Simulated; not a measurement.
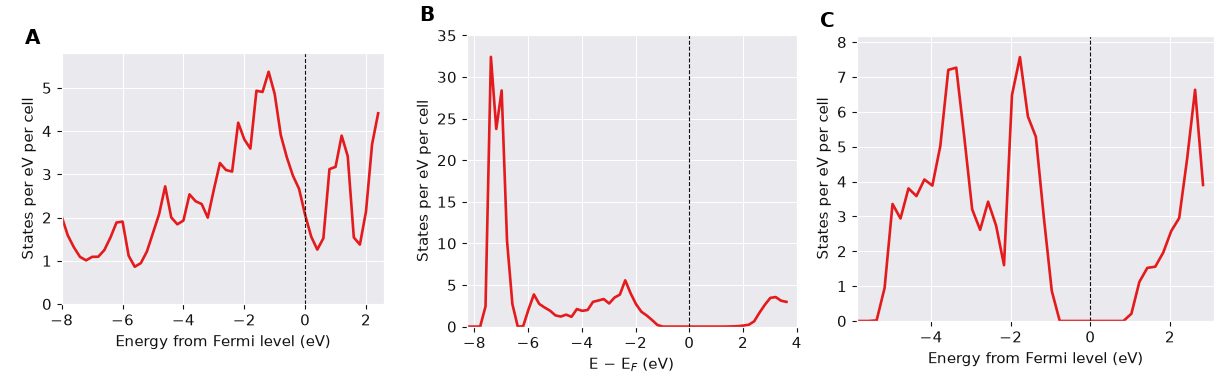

Three computed total densities of states (energies from the Fermi level, put mid-gap where there is a gap).

**Match each plot to its system.**
1. ZnS, space group P6_3mc (No. 186), 4 atoms in the cell; PBE, the program
2. BaTiO3, space group Amm2 (No. 38), 5 atoms in the cell; PBE, the program
3. TiSi2, space group Fddd (No. 70), 6 atoms in the cell; PBE, the program

A is 3 (TiSi2: metal, 6 atoms in the cell); B is 1 (ZnS: gap 2.2 eV, 4 atoms in the cell); C is 2 (BaTiO3: gap 1.9 eV, 5 atoms in the cell).

Time and hardware: 3 timed runs behind this took 25 to 42 s of wall time each, on 1 to 2 threads of Intel Xeon 6975P-C (Granite Rapids) or Intel Xeon Platinum 8488C (Sapphire Rapids). Shared hosts; development build.
